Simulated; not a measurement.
Take the following structure.

```cif
data_structure
_symmetry_space_group_name_H-M 'P 1'
_symmetry_Int_Tables_number 1
_cell_length_a 3.8876
_cell_length_b 3.8876
_cell_length_c 6.3808
_cell_angle_alpha 90.000
_cell_angle_beta 90.000
_cell_angle_gamma 120.000
_cell_volume 83.52
loop_
_atom_site_label
_atom_site_type_symbol
_atom_site_fract_x
_atom_site_fract_y
_atom_site_fract_z
_atom_site_occupancy
Al1 Al 0.33333 0.66667 0.50005 1
Al2 Al 0.66667 0.33333 0.00005 1
P1 P 0.33333 0.66667 0.87495 1
P2 P 0.66667 0.33333 0.37495 1
```

### Give a crystallographic description of this input.

The formula is AlP. The structure has P6_3mc (No. 186) symmetry and a primitive hexagonal lattice. Prototype: wurtzite. Counting shared atoms by their share gives 2 Al, 2 P, or 4 atoms. The polyhedra are AlP4 tetrahedra; they share corners. The Al atoms are each bonded to four P in a tetrahedral arrangement at 2.38 to 2.39 Å. The coordination shell of P holds four Al in a tetrahedral arrangement at 2.38 to 2.39 Å. The bonds build a three-dimensional framework.

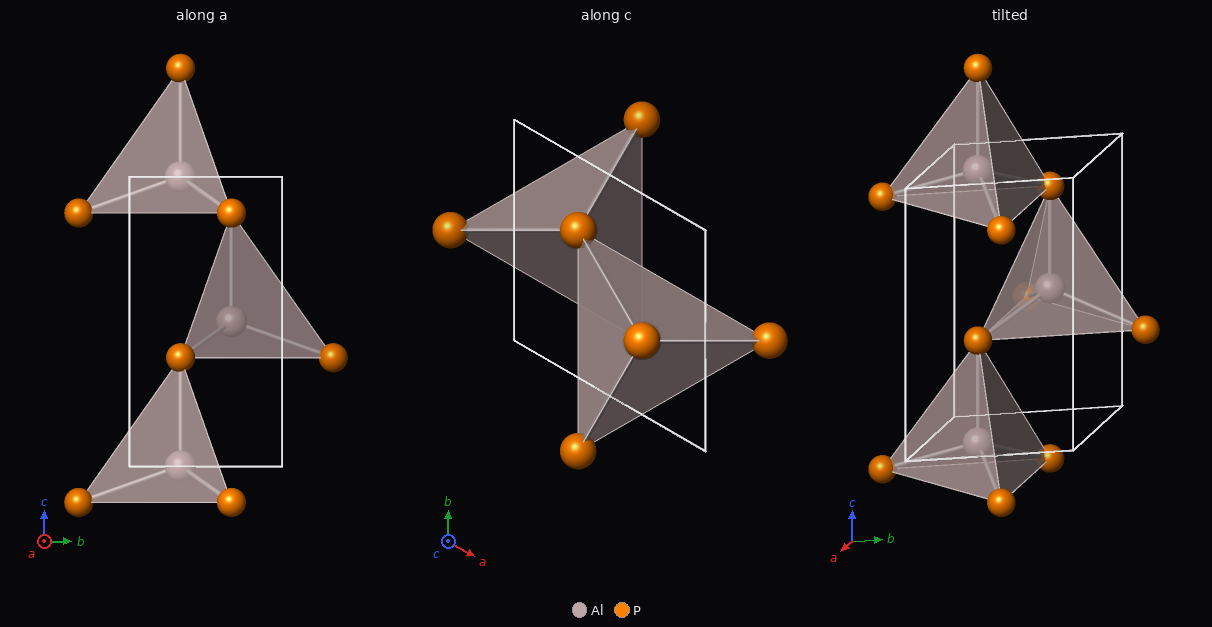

Drawn in the polyhedral manner and seen along the a axis, along the c axis and slightly off an axis. The wireframe shows the conventional unit cell. A few atoms beyond the faces are included.

The model was built from a structure listed in the Materials Project. Earlier steps of the study may have refined or changed the cell and positions. A calculation with the program used it as input.

A run of the PBE single point behind this (48 atoms in its input) needed 4.6 s of wall time on 4 threads of Intel Xeon 6975P-C (Granite Rapids), with a peak memory of 1.7 GiB. Command: `dft run input.yaml --threads 4 --pin off --max-ram 6144MiB --backend cpu --events-out ev --progress --plain --runs-dir out`. The host was shared, and the program was a development build.
